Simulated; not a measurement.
FeMoP

Space group Pnma; the calculation finds a residual pressure of about −8 GPa at this fixed cell; computed without spin polarisation. The cell comes from a database of computed structures, not from a measurement.

Input

```
crystal:
  lattice:
    - [5.88435711, 0.0, 0.0]
    - [0.0, 3.62898034, 0.0]
    - [0.0, 0.0, 6.67891595]
  atoms:
    - { symbol: Fe, position: [0.36075987, 0.25, 0.06273051] }
    - { symbol: Fe, position: [0.86075987, 0.25, 0.43726949] }
    - { symbol: Fe, position: [0.63924013, 0.75, 0.93726949] }
    - { symbol: Fe, position: [0.13924013, 0.75, 0.56273051] }
    - { symbol: Mo, position: [0.47317492, 0.25, 0.67270186] }
    - { symbol: Mo, position: [0.97317492, 0.25, 0.82729814] }
    - { symbol: Mo, position: [0.52682508, 0.75, 0.32729814] }
    - { symbol: Mo, position: [0.02682509, 0.75, 0.17270186] }
    - { symbol: P, position: [0.72931054, 0.25, 0.11944943] }
    - { symbol: P, position: [0.22931054, 0.25, 0.38055057] }
    - { symbol: P, position: [0.27068946, 0.75, 0.88055057] }
    - { symbol: P, position: [0.77068946, 0.75, 0.61944943] }
basis:
  ecutwfc: 500
  fft_grid_basis: typed
kpoints:
  mp_grid: { grid: [6, 10, 6] }
hamiltonian:
  xc: lda
  pseudopotentials: { kind: paw }
scf:
  occupations: { method: gaussian, width: 0.05 }
output:
  forces: true
  stress: true
  eigenvalues: true
  bader: true
  write_density: true
  volumetric_format: npy
  elf: true
```

Launched as:

```sh
dft run input.yaml --threads 4 --pin off --max-ram 8192MiB --backend cpu --events-out ev --progress --plain --runs-dir out
```

The picture shows the conventional cell (a = 5.88 Å, b = 3.63 Å, c = 6.68 Å, α = 90.00°, β = 90.00°, γ = 90.00°).

Method: DFT LDA, scalar-relativistic, plane waves, PAW.

### Predict the deformation density (crystal less neutral atoms): where will charge gather?

Fe–P (2.20 Å): Δρ is +0.1 e/Å³ at the midpoint.
Mo–P (2.42 Å): Δρ is +0.07 e/Å³ at the midpoint.
Fe–Fe (2.58 Å): Δρ is +0.02 e/Å³ at the midpoint.
Fe–Mo (2.69 Å): Δρ is +0.03 e/Å³ at the midpoint.
Over the whole cell, outside the masked cores, the largest gain, 0.1 e/Å³, lies 1.0 Å from an iron nucleus and 1.2 Å from a phosphorus one, and the largest loss lies at the edge of the masked core of Mo.
The rearranged charge, half the integral of |Δρ|, is about 0.23 e an atom.
Bader charges: Fe +0.01, Mo +0.72 and P −0.73 e.

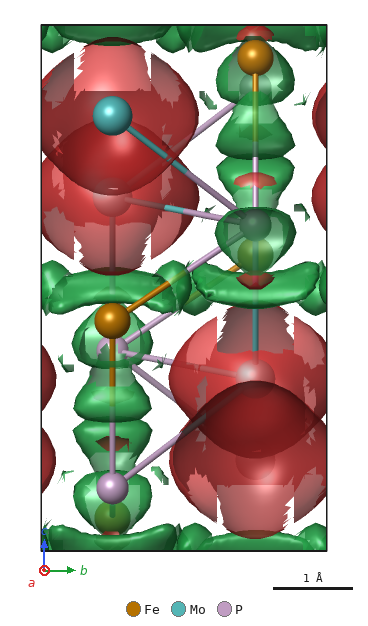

Computed deformation density: green surfaces at +0.06 and red ones at −0.06 e/Å³, in the conventional cell seen along the a axis (the regions close to the nuclei are left out).

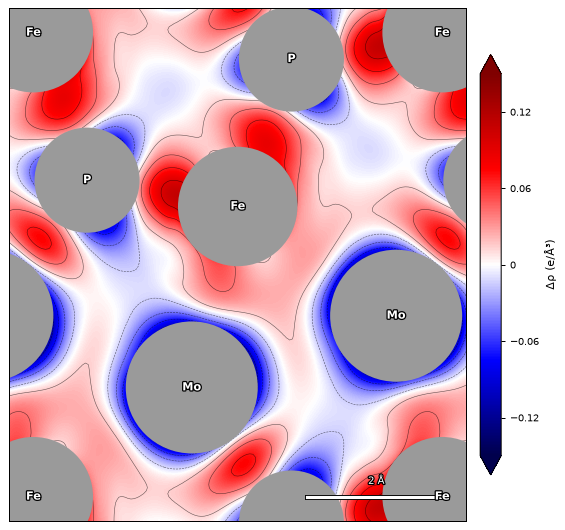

Computed deformation density: a map on the (010) plane of the conventional cell, with grey discs over the atomic cores.

Cores are masked to 0.9 Å (Fe), 1.0 Å (Mo) and 0.8 Å (P).

The plotted fields are those of the smooth pseudo-waves, so they aren't physical inside the PAW spheres.

Timing: the run behind this (12 atoms in its input) needed 1.7 min of wall time on 4 threads of Arm Neoverse N1, with a peak memory of 1.3 GiB. The host was shared, and the program was a development build.
